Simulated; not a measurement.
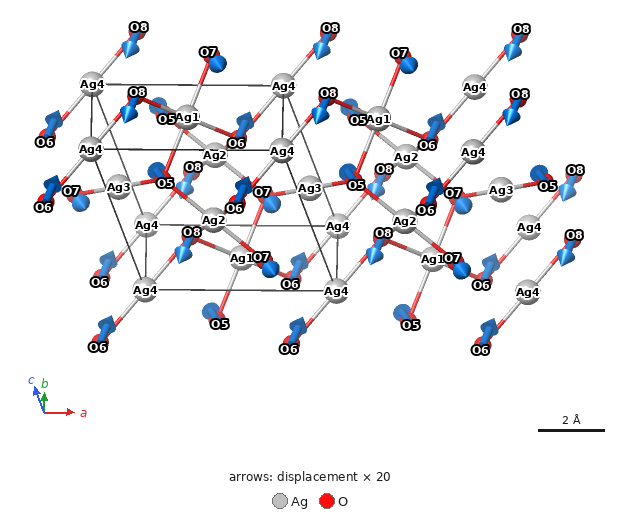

This is a relaxation of crystalline AgO (set up in P2_1/c). The starting structure is drawn; blue arrows show the displacements (the part carried along by the change of the cell is left out), magnified 20 times.

A ball-and-stick model of the cell of the calculation, repeated 2 × 1 × 1 with one cell outlined, seen from a free direction.

The run lets cell and atoms move.

Level of theory: Kohn-Sham DFT of a periodic cell, PBEsol, built-in PAW.

The input:
```yaml
crystal:
  lattice:
    - [5.8517, 0.0, 0.0]
    - [0.0, 3.4674, 0.0]
    - [-1.6638825077, 0.0, 5.2252806088]
  atoms:
    - { symbol: Ag, position: [0.5, 0.5, 0.0] }
    - { symbol: Ag, position: [0.5, 0.0, 0.5] }
    - { symbol: Ag, position: [0.0, 0.5, 0.5] }
    - { symbol: Ag, position: [0.0, 0.0, 0.0] }
    - { symbol: O, position: [0.2949, 0.153, 0.7187] }
    - { symbol: O, position: [0.7051, 0.653, 0.7813] }
    - { symbol: O, position: [0.7051, 0.847, 0.2813] }
    - { symbol: O, position: [0.2949, 0.347, 0.2187] }
hamiltonian:
  xc: pbesol
  pseudopotentials: { kind: paw }
kpoints:
  mp_grid: { grid: [5, 8, 5] }
scf:
  occupations: { method: fermi_dirac, width: 0.05 }
output:
  forces: true
  stress: true
  eigenvalues: true
  write_density: true
  write_potential: true
  elf: true
  volumetric_format: npy
relax:
  f_tol: 0.01
  max_steps: 40
  cell: { stress_tol: 0.05 }
```

Command:
```bash
dft run input.yaml --threads 4 --pin off --max-ram 11264MiB --backend cpu --events-out ev --progress --plain --runs-dir out
```

Question: Describe the change and its energy.

Answer: Over 7 accepted moves (10 points after the start) the energy falls by 6.8 meV per atom. Largest force component: 0.31 eV/Å at the start, 0.00045 eV/Å at the end. The pressure goes from −0.88 to 0.00 GPa. The SCF was repeated 3 times at an unchanged geometry on a basis and grid sized afresh for the cell, which shifted the energy by 0.3 meV per atom at most. The largest moves relative to the cell, 0.059 Å, are those of O5, O6, O7 and O8. O5 goes roughly along [−1 3 −1]. Ag stays in place. The volume changes by +0.5 %, with a 5.852 → 5.758 Å (−1.6 %), b 3.467 → 3.528 Å (+1.8 %), c 5.484 → 5.519 Å (+0.6 %), β 107.7° → 108.1°. Among the contacts that change: Ag3–O5 2.147 → 2.089 Å, Ag1–O6 2.008 → 2.028 Å, Ag1–O5 2.036 → 2.023 Å. The space group stays P2_1/c (No. 14). Cost: 71 s on 4 threads of Arm Neoverse V1 (shared host), peak memory 0.65 GiB.
